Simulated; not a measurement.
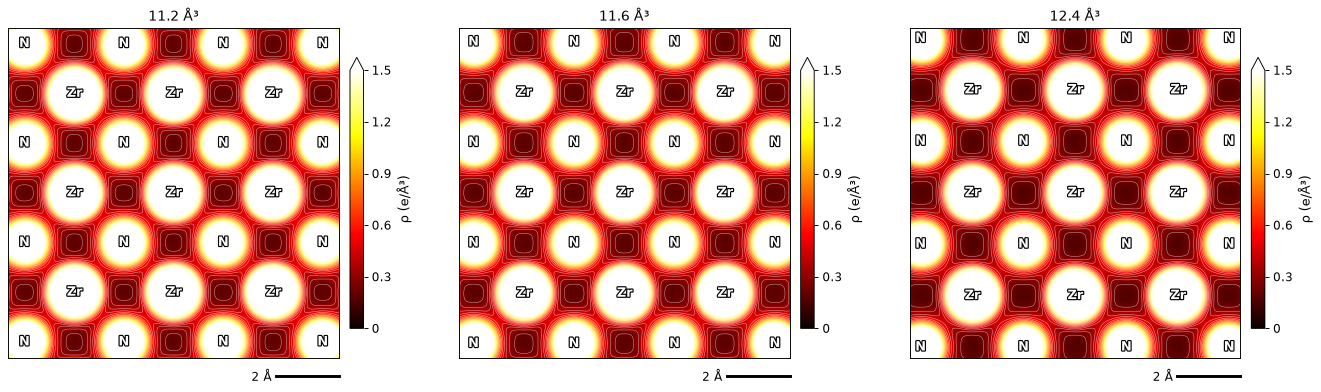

ZrN. The valence charge density (pseudo) of cells scaled evenly to different volumes (given per atom above each panel), on the (101) plane of each (indices in the axes of the cell below), at one length scale and on one colour scale.

Computed without spin polarisation.

Theory: DFT, PBEsol, PAW with the program's default frozen-core files, scalar-relativistic.

The density is the valence pseudo-density of a PAW calculation; it isn't the true density close to the nuclei.

The largest cell:

```yaml
crystal:
  lattice:
    - [0.00000, 2.31429, 2.31429]
    - [2.31429, 0.00000, 2.31429]
    - [2.31429, 2.31429, 0.00000]
  atoms:
    - { symbol: Zr, position: [0.00000, 0.00000, 0.00000] }
    - { symbol: N, position: [0.50000, 0.50000, 0.50000] }
```

| volume (Å³/atom) | Zr–N contact in the plane (Å) | ρ at its midpoint (e/Å³) | pressure (GPa) | 
| --- | --- | --- | --- |
| 11.20 | 2.238 | 0.513 | 15.4 | 
| 11.56 | 2.261 | 0.488 | 5.5 | 
| 11.92 | 2.284 | ? | ? | 
| 12.40 | 2.314 | 0.436 | −12.1 | 

Estimate the missing row, and compare with the calculation.

Answer. Over the known rows ln ρ falls by 2.14 per Å of Zr–N distance (a least-squares line), which gives 0.465 e/Å³ at 2.284 Å; the calculation gives 0.464 e/Å³. For the pressure, a straight line in volume between the neighbouring rows gives −2.0 GPa; the calculation gives −2.8, lower because pressure rises ever faster on compression.

Time and hardware: 4 timed runs behind this (inputs of 2 atoms) took 2.3 to 10 s of wall time each, on one thread of Arm Neoverse V2. Launch command: `dft run input.yaml --threads 1 --pin off --max-ram 3072MiB --backend cpu --events-out ev --progress --plain --runs-dir out`. The hosts were shared, so the times are rough. The program was a development build.
